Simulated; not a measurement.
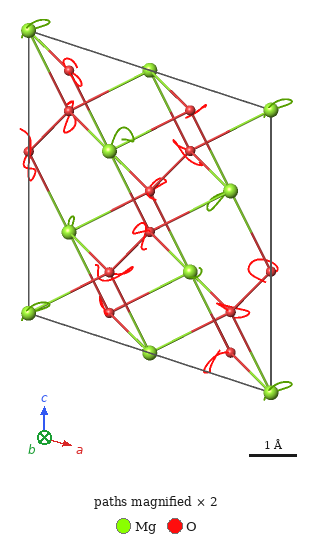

First-principles dynamics of an 18-atom cell of MgO2 (set up in R-3m), 85 fs long. Lines trace each atom's path, in the colour of its element; spheres stand at the starting positions. The excursions are magnified 2 times. Seen along the b axis in the reduced simulation cell.

These are results of an electronic-structure code, DFT PBEsol, scalar-relativistic, plane waves, PAW, not measurements. Set-up: plane-wave cutoff 420 eV; k-point mesh 2 × 2 × 2; Fermi-Dirac smearing 0.155 eV; volume 1.06 times that of the reference cell; constant energy (NVE); velocities drawn for 1800 K; time step 1 fs.

**What do the traces tell about the motion?**

In the second half of the run the atoms are, in the root-mean-square, this far from where they began (common drift taken out): Mg 0.21 Å, O 0.19 Å. The run lasts only 85 fs, too short to tell vibration from diffusion. The mean temperature in the second half is 890 K (standard deviation 204 K). The potential energy still changes at the end, so equilibrium isn't shown. The potential energy in the second half lies on average 111 meV per atom above the first frame. The mean pressure there is −6.5 GPa. The total energy stays between 0 and 0.34 meV per atom of its start. A straight-line fit has a slope that amounts to −0.027 meV per atom over 85 fs (under 0.1 % of the mean kinetic energy), and the ripple about it is 0.2 % of the kinetic energy's fluctuation. With a drift under 2 % and a ripple under 7 %, the integration is accurate.

Cost: the PBEsol dynamics run behind this (18 atoms in its input) took 69 s of wall time on 4 threads (processor not recorded). The command was `dft run input.yaml --threads 4 --pin off --max-ram 5120MiB --backend cpu --events-out ev --progress --plain --runs-dir out`. The program was a development build.
